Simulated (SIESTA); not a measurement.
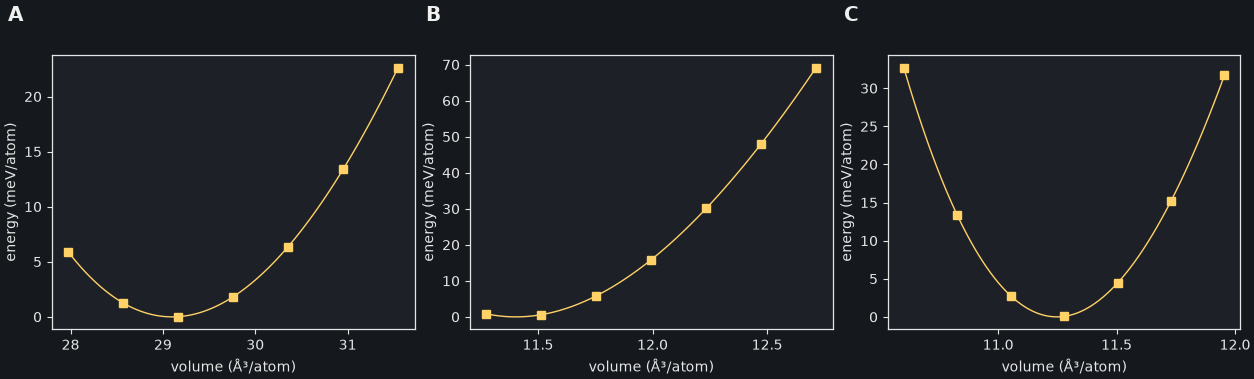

Each panel shows the energy against volume for one of these solids: CaMg₂Bi₂, P-3m1 (No. 164); Cu, Cmcm (No. 63); ZrO₂, Pca2_1 (No. 29).

How it was computed, with SIESTA 5.4.2: DFT in numerical atomic orbitals with pseudopotentials, no spin polarisation; energies at scaled volumes of the given cell, shape and fractions fixed, counted from the fit's minimum, third-order Birch-Murnaghan fit. Level: LDA.

Which panel belongs to which solid?

A is CaMg₂Bi₂ (energy from 0.02 meV/atom to 22.59 meV/atom, V0 29.1 Å³/atom, B0 40.6 GPa); B is Cu (energy from 0.61 meV/atom to 69.14 meV/atom, V0 11.4 Å³/atom, B0 184 GPa); C is ZrO₂ (energy from 0.07 meV/atom to 32.68 meV/atom, V0 11.25 Å³/atom, B0 254 GPa).

For CaMg₂Bi₂, limits of the calculation: mulliken charges of long orbitals; spin-orbit coupling left out, heavy elements; the atomic fractions, and in a volume scan the shape, are frozen while scaling, which makes layered, chain and framework solids too stiff.

For Cu, limits of the calculation: mulliken charges of long orbitals; short basis over semicore shells; the atomic fractions, and in a volume scan the shape, are frozen while scaling, which makes layered, chain and framework solids too stiff.

For ZrO₂, limits of the calculation: mulliken charges of long orbitals; the atomic fractions, and in a volume scan the shape, are frozen while scaling, which makes layered, chain and framework solids too stiff.

Time and hardware: 3 timed runs behind this (LDA equation of state; inputs of 2 to 12 atoms) took 7.5 to 26 min of wall time each, on one thread of various AMD EPYC and Arm Neoverse processors. The hosts were shared with other jobs, which can slow a run.
